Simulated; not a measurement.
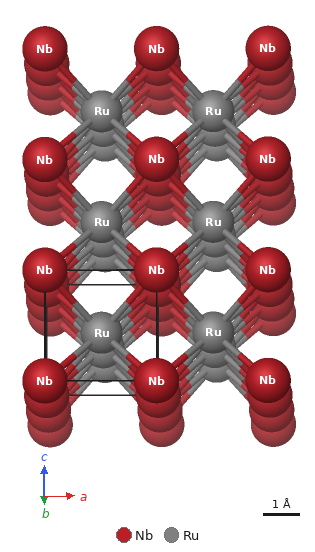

This is a symmetric starting cell of NbRu. The picture is a ball-and-stick view of the cell of the calculation, repeated 2 × 3 × 3 with one cell outlined, seen from a free direction.

Method: DFT PBE, scalar-relativistic, plane waves, PAW. Set-up: plane-wave cutoff 420 eV; k-point mesh 12 × 12 × 12; occupations gaussian; smearing width 0.1 eV; no spin polarisation.

The variant: The cell is strained by −0.1 % along [1 1 −1] and −3.1 % across it (volume −6.3 %), the atoms keeping their fractional coordinates. No relaxation follows. The starting cell wasn't computed here and needn't be at equilibrium, so pressure and forces aren't due to the change alone.

### What is the effect?

Some distances before and after: Nb–Ru 2.757 → 2.680 to 2.753 Å. The space group (tolerance 0.01 Å) goes from Pm-3m (No. 221) to R-3m (No. 166). The pressure is 14.6 GPa (not all of it need come from the change, since the unchanged cell can be under pressure at this level too). The principal stresses (compression positive) are 11.1 GPa along [1 1 −1] and 16.4 GPa across it. All forces vanish by symmetry.

Drawn alike, the variant:

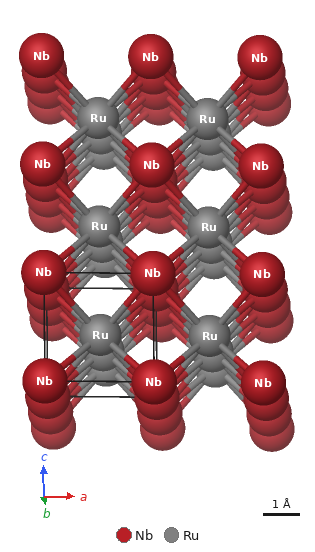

The PBE single point behind this (2 atoms in its input) took 10 s of wall time on one thread (processor not recorded). Launch command: `dft run input.yaml --threads 1 --pin off --max-ram 1331MiB --backend cpu --events-out ev --progress --plain --runs-dir out`. The program was a development build.
